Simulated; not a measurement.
**A series of single points on Ta**

System: Ta (1 atom in the cell).
Method: DFT PBEsol, scalar-relativistic, plane waves, PAW, no spin polarisation.

The 5 runs differ only in the geometry, by a strain of the cell at fixed fractional positions. Against run 3, the strain is εxx = η and εyy = η. The structure derives from an entry of the Crystallography Open Database.

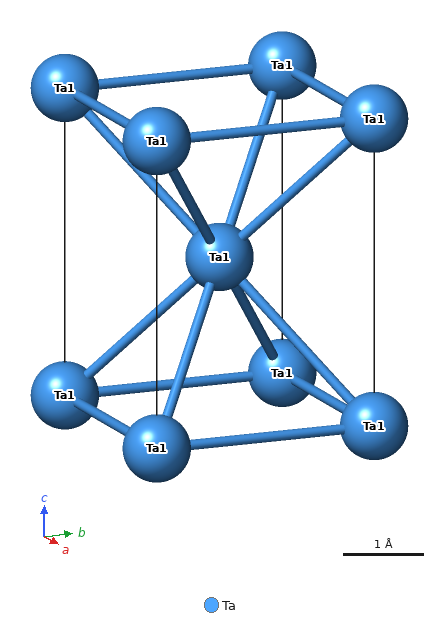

Figure 1. The structure of run 3 (ball-and-stick view of the cell 2 times as large as that of the calculation, set on its symmetry axes, seen slightly off an axis; atoms are numbered from 1 in the order of the input). An atom can appear more than once, as a periodic image.

**Input of run 3**
```yaml
crystal:
  lattice:
    - [0.0, 2.11, 2.0045]
    - [2.11, 0.0, 2.0045]
    - [2.11, 2.11, 0.0]
  atoms:
    - { symbol: Ta, position: [0.0, 0.0, 0.0] }
basis:
  ecutwfc: 420
kpoints:
  mp_grid: { grid: [20, 20, 20] }
hamiltonian:
  xc: pbesol
scf:
  occupations: { method: gaussian, width: 0.15 }
output:
  forces: true
  stress: true
  eigenvalues: true
```

Command:
```bash
dft run input.yaml --threads 1 --pin off --max-ram 2560MiB --backend cpu --events-out ev --progress --plain --runs-dir out
```

Lattice vectors (Å) and fractional positions of run 3:
```
   0.000000    2.110000    2.004500
   2.110000    0.000000    2.004500
   2.110000    2.110000    0.000000
Ta  0.000000  0.000000  0.000000
```

Run 4 differs from it as follows:
```diff
-    - [0.0, 2.11, 2.0045]
-    - [2.11, 0.0, 2.0045]
-    - [2.11, 2.11, 0.0]
+    - [0.0, 2.16275, 2.0045]
+    - [2.16275, 0.0, 2.0045]
+    - [2.16275, 2.16275, 0.0]
```

**Results, with one run withheld**

| run | strain parameter η (%) | free energy per atom, from the lowest run given (meV) | pressure (GPa) |
| --- | --- | --- | --- |
| 1 | −5.0000 | 199.84 | 31.16 |
| 2 | −2.5000 | 68.03 | 16.13 |
| 3 | 0.0000 | 0.00 | 3.61 |
| 4 | 2.5000 | ? | ? |
| 5 | 5.0000 | 30.35 | −14.88 |

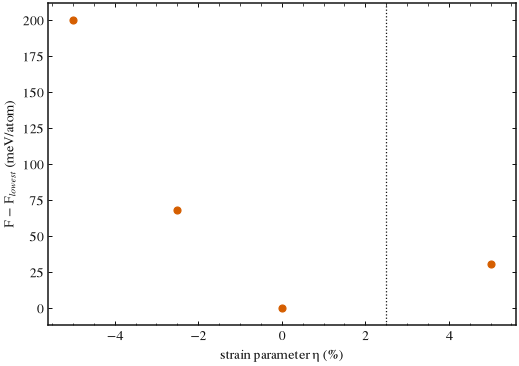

Figure 2. Free energy per atom of the runs given; the dotted line marks run 4.

What should run 4 give?

A quadratic polynomial in the coordinate, fitted to the 4 runs given, misses them by at most 1.81 meV per atom. With x = η + 0.6250, it reads F = 10.993 − 22.67 x + 4.6491 x² (meV per atom). At run 4 it gives −14.45 meV per atom, and the run itself gives −10.78. The fit has its minimum at η = 1.8131 %.

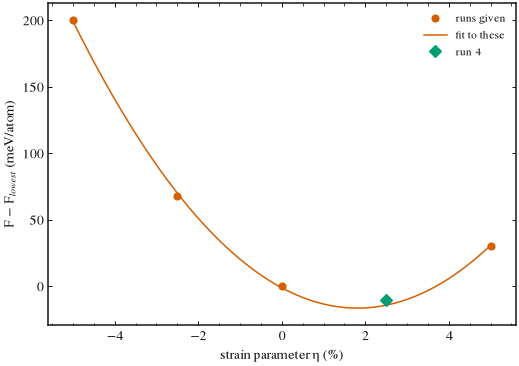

Figure 3. The fit and the withheld run.

**Output, shortened to warnings, some set-up lines, iterations and results (run 4)**
```
Basis set: ecut = 420 eV, 371 PW (Γ), exchange–correlation on 40×40×48 points (8 copies of the dense FFT grid, shifted against one another)
Symmetry: 16 space group operations
k-points: 641 of 8000
Initial density: superposition of atomic densities (neutral atoms: chi_scale 0, normalization atom), corrected by the library's trained network
[...]
SCF iter   1: F=—  HF=-9806.264320 eV  |F-HF|=—  |Δ(HF+E_count)|=         —  Δρ=3.21e-3  dr2=5.82e-4  ethr=1.77e-3  ⟨swp⟩=5.1  Hψ=39062  notcnv=0
SCF iter   2: F=—  HF=-9806.264228 eV  |F-HF|=—  |Δ(HF+E_count)|=   9.21e-5  Δρ=1.58e-3  dr2=1.24e-4  ethr=4.48e-6  ⟨swp⟩=2.3  Hψ=15346  notcnv=0
SCF iter   3: F=—  HF=-9806.264278 eV  |F-HF|=—  |Δ(HF+E_count)|=   4.97e-5  Δρ=1.65e-4  dr2=1.54e-6  ethr=9.55e-7  ⟨swp⟩=1.0  Hψ=6943  notcnv=0
SCF iter   4: F=—  HF=-9806.264278 eV  |F-HF|=—  |Δ(HF+E_count)|=   1.42e-7  Δρ=4.92e-5  dr2=1.45e-7  ethr=1.19e-8  ⟨swp⟩=2.3  Hψ=11164  notcnv=0
SCF iter   5: F=-9806.264278 eV  HF=-9806.264278 eV  |F-HF|=1.84e-9  |Δ(HF+E_count)|=   4.30e-8  Δρ=3.80e-6  dr2=2.54e-9  ethr=1.12e-9  ⟨swp⟩=2.0  Hψ=10871  notcnv=0
SCF iter   6: F=-9806.264278 eV  HF=-9806.264278 eV  |F-HF|=7.28e-12  |Δ(HF+E_count)|=   1.01e-9  Δρ=8.09e-7  dr2=5.78e-11  ethr=1.96e-11  ⟨swp⟩=2.4  Hψ=24809  notcnv=0
SCF 1 converged in 6 iterations: F = -9806.264278 eV  dr2 = 5.78e-11
SCF converged after 6 iterations
Free energy (F): -9806.264278 eV
Harris-Foulkes:  -9806.264278 eV  (|F-HF|=7.28e-12)
Internal energy: -9806.250019 eV  (E = F + TS)
E sigma→0 (E₀):  -9806.257148 eV
Entropy (-TS):   -0.014259 eV (-14.259 meV/atom)
Fermi energy:    17.953701 eV
--- Per-component energies (eV) ---
  E_band       = -116.410592
  E_kinetic    = 364.706906
  E_local      = -573.191567  (includes V_loc(G=0)·N_el)
  E_nonlocal   = 16.926450
  E_hartree    = 196.448811
  E_xc         = -216.392547
  E_vxc        = -203.031269  (∫ρ·V_xc dr)
  E_paw        = -8272.217612  (= ΣΔE_a)
  E_vpaw       = -114.718766  (= ΣTr[D̂ρ^β])
  E_aug_tail   = 0.000133  (compensation charges beyond the density's cutoff)
  E_ewald      = -1322.744239
  E_core_change = 0.213646  (= ΣΔE_core)
  E_smearing   = -0.014259  (= −TS)
  E_closure    = 0.000000  (closes the sum)
  Σ components = -9806.264278   (vs F -9806.264278, Δ=0.00e0)
--- Forces (eV/Å), atoms counted from 1 ---
  atom   1  Ta     0.00000000     0.00000000    -0.00000000
  max |Σ_I F_I| component: 9.86e-32 eV/Å
--- Stress (GPa, compression-positive) ---
       -2.800951       0.000000       0.000000
        0.000000      -2.800951       0.000000
        0.000000       0.000000     -14.271687
  P = ⅓ Tr σ = -6.6245 GPa (-66.245 kbar)
```

Notes: Spin–orbit coupling is left out, which matters for Ta.

Timing: 5 timed runs behind this (PBEsol single point) needed 1.6 to 4.6 s of wall time each (median 4.2 s), on one thread of Intel Xeon Platinum 8488C (Sapphire Rapids). The hosts were shared, and the program was a development build.
